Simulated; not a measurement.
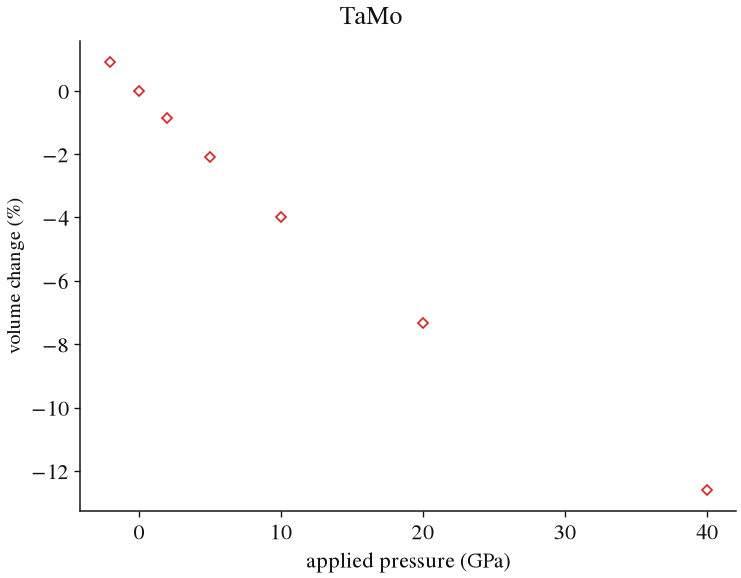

The figure shows the volume change against applied pressure for TaMo, space group Cmmm (No. 65).

Starting cell:
```
Ta Mo
1.0
     1.61800   -2.32970    0.00000
     1.61800    2.32970    0.00000
     0.00000    0.00000    4.48180
Ta Mo
1 1
Direct
  0.50000 0.50000 0.50000
  0.00000 0.00000 0.00000
```

Method: volume, enthalpy and cell of a crystal along a series of hydrostatic pressures at zero temperature, keeping its symmetry; changes are against the given cell; the k mesh follows the cell and the gap; plane waves with PAW datasets, Γ-centred k mesh; energies extrapolated to zero smearing. Level: PBE, no spin polarisation.

wave cutoff 420 eV; occupations Gaussian; k mesh at zero pressure 16×16×10; smearing width at zero pressure 0.1 eV.

From this curve and the settings, what does the calculation give for the change of a, change of c and enthalpy change at the same points?

The change of a falls from 0.32 % at applied pressure −2 GPa to −4.77 % at 40 GPa. The change of c falls from 0.27 % at applied pressure −2 GPa to −3.78 % at 40 GPa. The enthalpy change rises from −0.21 eV/atom at applied pressure −2 GPa to 3.92 eV/atom at 40 GPa.

```csv
applied pressure (GPa),change of a (%),change of c (%),enthalpy change (eV/atom)
-2,0.32,0.27,-0.21
0,0.00,0.00,0.00
2,-0.30,-0.27,0.21
5,-0.78,-0.59,0.52
10,-1.48,-1.16,1.03
20,-2.74,-2.12,2.03
40,-4.77,-3.78,3.92
```

Cost: 7 timed runs behind this (inputs of 2 atoms) took 42 to 60 s of wall time each (median 52 s), on one thread (processor not recorded). Among them: PBE cell relaxation, 52 s. The program was a development build.
